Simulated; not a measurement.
```
CELL_PARAMETERS angstrom
4.72770 -2.72954 5.13848
0.00000 5.45908 5.13848
-4.72770 -2.72954 5.13848
ATOMIC_POSITIONS crystal
Ga 0.57383 0.24073 0.57448
Ga 0.28122 0.60943 0.61287
Ga 0.94254 0.27912 0.28185
Ga 0.28121 0.27913 0.94318
Ga 0.61223 0.60943 0.28186
Ga 0.94254 0.94810 0.61288
Ga 0.27839 0.94528 0.27904
Ga 0.94379 0.61068 0.94443
Ga 0.61223 0.94810 0.94319
Ga 0.51838 0.59158 0.92534
Ga 0.22207 0.88897 0.89211
Ga 0.92471 0.59160 0.51900
Ga 0.22207 0.55837 0.22271
Ga 0.55303 0.87645 0.55368
Ga 0.92466 0.18530 0.92531
Ga 0.20956 0.21993 0.55368
Ga 0.89148 0.88896 0.22272
Ga 0.55304 0.21993 0.21020
Te 0.73046 0.39738 0.73108
N 0.39525 0.74093 0.73775
N 0.07404 0.40399 0.39589
N 0.39525 0.40400 0.07467
N 0.73710 0.74093 0.39589
N 0.07403 0.06215 0.73776
N 0.40500 0.07189 0.40564
N 0.06943 0.73633 0.07007
N 0.73711 0.06215 0.07467
N 0.33145 0.34469 0.67844
N 0.02198 0.68887 0.68271
N 0.67780 0.34469 0.33209
N 0.02197 0.34895 0.02262
N 0.34944 0.68145 0.35008
N 0.67780 0.99834 0.67844
N 0.01457 0.01633 0.35008
N 0.68206 0.68887 0.02262
N 0.34944 0.01633 0.01521
```

The SCF solution may not be the lowest one; the program warned that a starting moment wasn't kept; spin-polarised.

Computed with an electronic-structure code, DFT LDA, scalar-relativistic, plane waves, PAW.

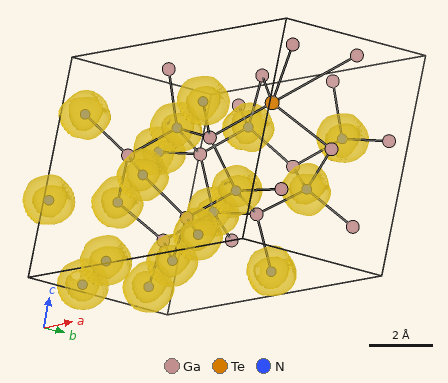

Ga18TeN17 (cell with a defect). Isosurface of the electron localisation function at 0.75 (yellow), seen at an oblique angle. Only the valence region is drawn (cores and ρ < 0.01 e/Å³ removed). Sticks mark near contacts.

In a PAW calculation such maps are meaningful between the atoms, not at the nuclei.

### What do the ELF domains correspond to?

The surface consists of 17 regions wrapped around N (the valence shell of each), counted in one cell of 36 atoms. Regions shared between cells count once.

Values along the shortest contacts:
Ga–N (1.88 Å): the ELF peaks at about 0.85 in the valence shell of N, 0.6 Å from its nucleus, and is about 0.50 at the midpoint. Ga–Te (2.40 Å): the ELF peaks at about 0.70 between the atoms.

The LDA relaxation behind this (36 atoms in its input) needed 11 min of wall time on 4 threads of AMD EPYC (Zen 3), with a peak memory of 2 GiB. Launch command: `dft run input.yaml --threads 4 --pin off --max-ram 8192MiB --backend cpu --events-out ev --progress --plain --runs-dir out`. The host was shared, so the time is rough. The program was a development build.
